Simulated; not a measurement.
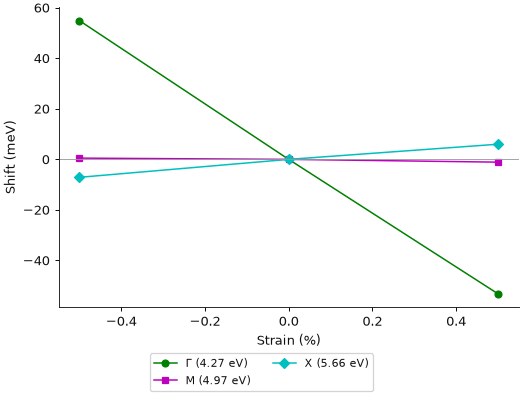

Shifts of the lowest conduction level at the points named, against the centre of the valence top at Γ (unstrained energies in the legend).

System: CsCl-type CsBr, space group Pm-3m (No. 221), 2 atoms in the cell, in a cell relaxed beforehand; cubic a = 4.240 Å. Here all lengths are changed by ±0.5 %, and the atoms are carried along without relaxing. Level of theory: PBEsol, built-in PAW set, spin-orbit coupling, no magnetisation, 6×6×6 k mesh, 420 eV cutoff, fixed occupations.

> How fast does each conduction level move?

For each 1 % of strain: −108 meV at Γ, −2 meV at M and +13 meV at X. Over dlnV = 3 % that gives deformation potentials of −3.6 eV at Γ, −0.1 eV at M and +0.4 eV at X, against the valence top.

The PAW data sets were made with another functional. LDA, GGA and most meta-GGA functionals understate gaps.

Cost: 3 timed runs behind this (inputs of 2 atoms) took 9.8 to 10 s of wall time each, on one thread of Arm Neoverse V2. The hosts were shared, so the times are rough. The program was a development build.
